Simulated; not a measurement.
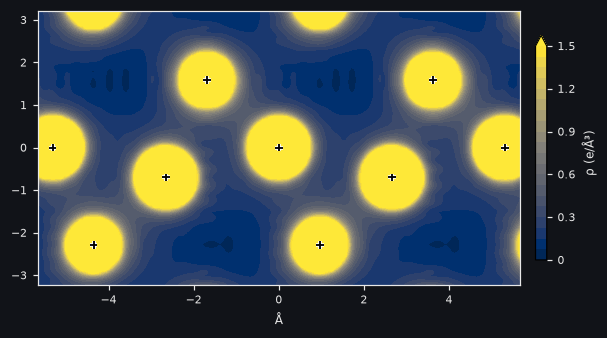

The valence charge density (pseudo) on a plane through atoms (crosses mark nuclei in the plane).

These are results of DFT PBEsol, scalar-relativistic, plane waves, PAW, not measurements.

Candidates:
A. Zr₄Pd₂O, a = 8.76 Å, b = 8.76 Å, c = 8.76 Å, α = 60.00°, β = 60.00°, γ = 60.00°. Space group Fd-3m.
B. Te₂Mo, a = 6.32 Å, b = 3.45 Å, c = 13.67 Å, α = 90.00°, β = 93.37°, γ = 90.00°. Space group P2₁/m; computed without spin polarisation.
C. NiGe, a = 5.32 Å, b = 3.44 Å, c = 5.74 Å, α = 90.00°, β = 90.00°, γ = 90.00°. Space group Pnma; computed without spin polarisation.

**Which system is this?**

Candidate C: NiGe on the (010) plane of the conventional cell, which holds Ni and Ge. Ni–Ge (2.32 Å): ρ at the midpoint is about 0.48 e/Å³. Ni–Ge (2.49 Å): the density is about 0.38 e/Å³ at the midpoint.

Timing: 3 timed runs behind this (inputs of 8 to 28 atoms) took 1.7 to 3.9 min of wall time each, on 4 to 8 threads of Arm Neoverse V1 or Intel Xeon at 2.5 GHz (Skylake/Cascade Lake). The hosts were shared with other jobs. The program was a development build.
